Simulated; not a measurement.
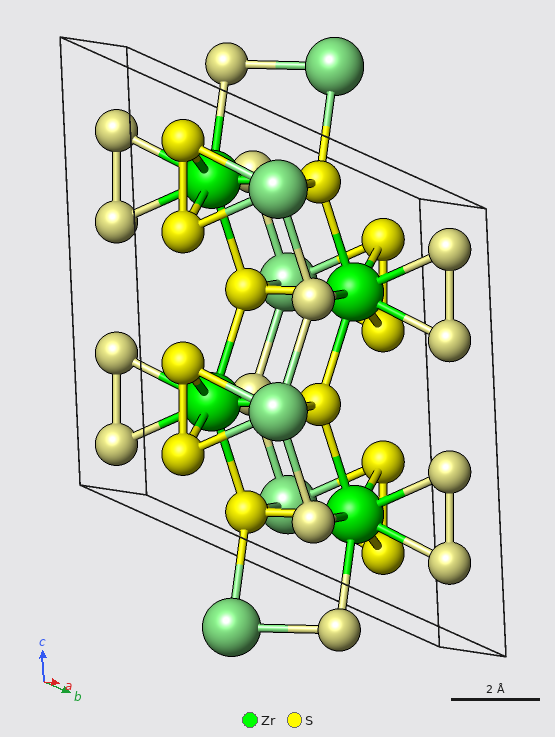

A ball-and-stick rendering, viewed from a general direction. The outline marks the conventional unit cell. The first bonded neighbours in the surrounding cells are also shown, in fainter colours.

ZrS3, space group P-1 (No. 2), a = 3.60 Å, b = 9.85 Å, c = 10.22 Å, α = 113.54°, β = 96.07°, γ = 90.00°.

All computed values are from DFT PBEsol, scalar-relativistic, plane waves, PAW. Settings: an energy cutoff of 420 eV, k-points about 0.25 Å⁻¹ apart, Gaussian smearing of 0.05 eV, no spin polarisation.

**What does the calculation say: metal or gapped?**

A semiconductor at this level, with a gap of 0.81 eV on the k-mesh (the true edges may lie between mesh points, so the gap can be somewhat smaller).

**Under what pressure is the structure?**

The computed pressure is 0.0 GPa, close to zero. The stress isn't hydrostatic: its largest component is 2.3 GPa in size.

The cell started as a structure listed in the Materials Project. The cell was then strained or its atoms displaced on purpose. A calculation with the program used it as input.

At this level of theory the run's own cell isn't at rest (force components up to 0.8 eV/Å), so its distances can differ from those at equilibrium, the more so the softer the solid.

A run of the PBEsol single point behind this (16 atoms in its input) took 22 s on 2 threads of Arm Neoverse V2, with a peak memory of 1 GiB. The command was `dft run input.yaml --threads 2 --pin off --max-ram 5120MiB --backend cpu --events-out ev --progress --plain --runs-dir out`. The host was shared, and the program was a development build.
